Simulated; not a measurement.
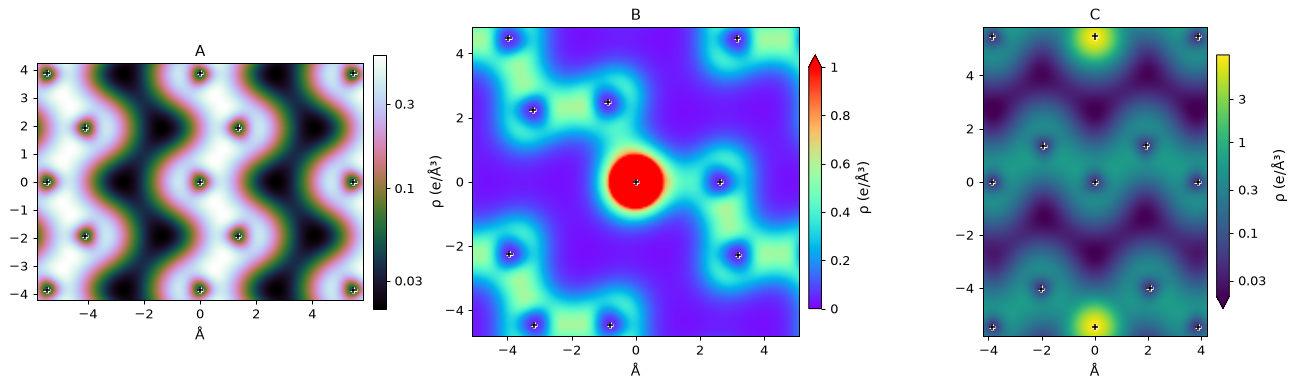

The valence pseudo-density of 3 systems, each on a plane through atoms (crosses mark nuclei in the plane).

Theory: DFT PBE, scalar-relativistic, plane waves, PAW.

System 1: Si₃₁Te (cell charge +2, with a compensating background) (cell with a defect), the (100) plane of the calculation cell. 

```
Te Si
1.0
     5.47009   -5.47009    5.47009
    -5.47009    5.47009    5.47009
    -5.47009   -5.47009   -5.47009
Te Si
1 31
Direct
  0.25029 0.99915 0.99975
  0.50076 0.99915 0.74413
  0.75041 0.99919 0.49978
  0.99480 0.24952 0.99975
  0.25048 0.24948 0.74410
  0.99481 0.99916 0.25012
  0.75042 0.49919 0.99977
  0.50611 0.25486 0.50571
  0.75636 0.25478 0.25537
  0.00016 0.49321 0.74946
  0.50076 0.74353 0.99974
  0.25033 0.49913 0.49971
  0.74448 0.74883 0.74941
  0.50611 0.50511 0.25544
  0.00014 0.74888 0.49379
  0.25050 0.74352 0.25008
  0.25046 0.99916 0.27691
  0.52738 0.99915 0.99975
  0.75109 0.99917 0.74803
  0.00277 0.25086 0.25145
  0.25045 0.27632 0.99975
  0.99866 0.99919 0.50043
  0.74982 0.49852 0.24739
  0.50222 0.25090 0.75213
  0.74982 0.24681 0.49913
  0.99868 0.49986 0.99978
  0.50223 0.75153 0.25150
  0.25046 0.49979 0.74800
  0.75111 0.74745 0.99976
  0.49798 0.49855 0.49913
  0.97334 0.72203 0.72262
  0.25045 0.74743 0.50038
```

System 2: TlSi₁₅ (cell with a defect), the (101̄) plane of the calculation cell. Spin-polarised.

```xyz
16
Lattice="0.0000 5.4701 -5.4701 5.4701 5.4701 0.0000 5.4701 0.0000 -5.4701" Properties=species:S:1:pos:R:3 pbc="T T T"
Tl    1.3750    1.3581   -1.3657
Si    4.1158    4.0984   -1.3641
Si    1.3724    4.0982   -4.1064
Si    4.1100    6.8264   -4.1004
Si    4.1156    1.3559   -4.1065
Si    6.8435    4.0928   -4.1007
Si    4.1098    4.0923   -6.8346
Si    6.8465    6.8290   -6.8372
Si    5.4078    5.3906   -2.8169
Si    2.8344    2.8169   -2.8250
Si    5.4817    8.1902   -5.4729
Si    2.8273    5.3904   -5.3985
Si    8.2076    5.4644   -5.4726
Si    5.4076    2.8092   -5.3983
Si    8.2092    8.1921   -8.2003
Si    5.4817    5.4647   -8.1984
```

System 3: Si, the (110) plane of the conventional cell. Space group Fd-3m; a cell that goes back to a database of computed crystals (as listed there, or changed since), not necessarily the ambient phase.

Match each panel to its system.

Answer. Panel A is system 3, Si: the plane holds Si. Si–Si (2.37 Å): the density is about 0.56 e/Å³ at the midpoint. Panel B is system 1, Si₃₁Te: the plane holds Te and Si. Si–Si (2.35 Å): ρ is about 0.57 e/Å³ halfway. Panel C is system 2, TlSi₁₅: the plane holds Tl and Si. Si–Si (2.33 Å): ρ is about 0.58 e/Å³ halfway.

Wall times: PBE cell relaxation (2 atoms), 9.2 s; PBE relaxation (2 runs, 16 to 32 atoms), 1.7 to 4.3 min each. They ran on 4 threads of Intel Xeon at 2.1 GHz (Emerald Rapids). Launch command: `dft run input.yaml --threads 4 --pin off --max-ram 8192MiB --backend cpu --events-out ev --progress --plain --runs-dir out`. Each time covers all that its run computed. The hosts were shared with other jobs. The program was a development build.
